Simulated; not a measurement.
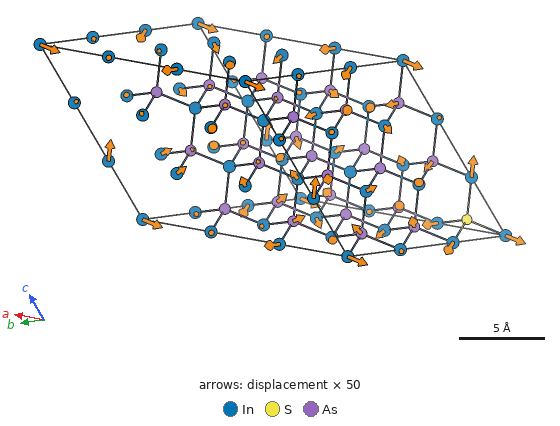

This is a relaxation of a defect cell of composition In27As26S (cell charge +1). The starting structure is drawn; orange arrows show the displacements, 50 times their true length.

The picture is a ball-and-stick view of the cell of the calculation, seen from a free direction.

These are results of an electronic-structure code, DFT, PBE, plane-wave PAW, default files, scalar-relativistic, not measurements. (plane-wave cutoff 420 eV; k-point mesh 2 × 2 × 2; occupations fermi dirac; smearing width 0.01 eV; no spin polarisation; atoms relaxed in a fixed cell; force threshold 0.03 eV/Å; at most 40 steps)

**Describe the change and its energy.**

The largest moves, 0.028 Å, are those of In atoms. By element the largest moves are In 0.028 Å, As 0.017 Å. S stays in place. The lattice vectors keep their values. Some distances before and after: In–S 2.614 → 2.642 Å, As–In 2.614 → 2.632 Å. Over 2 accepted moves (3 points after the start) the energy falls by 44.7 meV per cell of the calculation. The largest force component goes from 0.2 to 0.0041 eV/Å. 1 step only repeated the SCF at the same geometry.

Limits of the set-up: the cell is charged, on a uniform background, and energies carry no finite-size correction.

Run time: a run of the calculation behind this (54 atoms in its input) took 4.1 min of wall time on 4 threads of Arm Neoverse V1, with a peak memory of 6.1 GiB. Command: `dft run input.yaml --threads 4 --pin off --max-ram 8192MiB --backend cpu --events-out ev --progress --plain --runs-dir out`. The host was shared with other jobs. The program was a development build.
